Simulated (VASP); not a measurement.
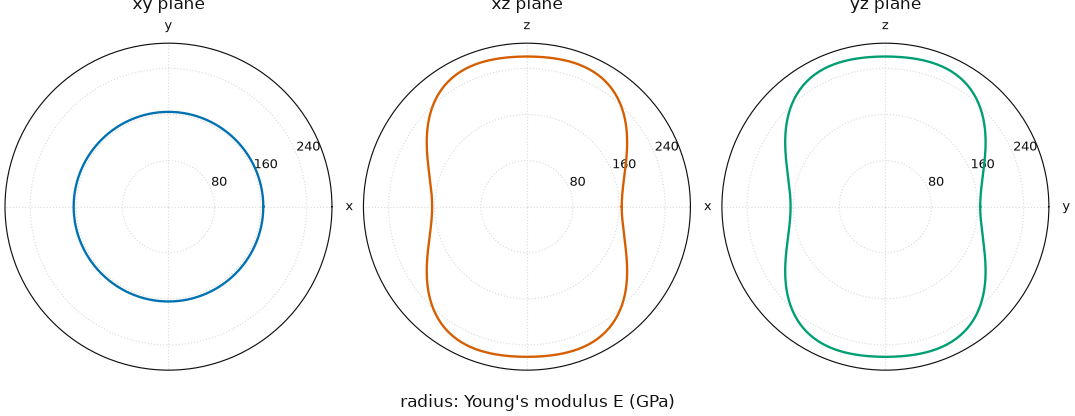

The figure shows the Young's modulus as a function of direction in the xy, xz and yz planes.

Method: plane-wave DFT, no spin polarisation; elastic constants in Voigt order on the axes of the given cell (VASP 6.6.1). Level: PBEsol.

Q: For which of these solids was it computed?
A. Si, P6/mmm (No. 191), 14.7 Å³/atom
B. GaP, F-43m (No. 216), 20.1 Å³/atom
C. TiB₂, P6/mmm (No. 191), 8.4 Å³/atom

A: A, Si: E along x, y, z: 165, 165, 261 GPa. The others give: GaP, E along x, y, z: 98, 98, 98 GPa; TiB₂, E along x, y, z: 669, 669, 463 GPa.

Timing: 3 timed runs behind this (PBEsol elastic-constant) needed 64 s to 6.2 min of wall time each, on one MPI rank of Intel Xeon Platinum 8488C (Sapphire Rapids). The hosts were shared with other jobs, which can slow a run.
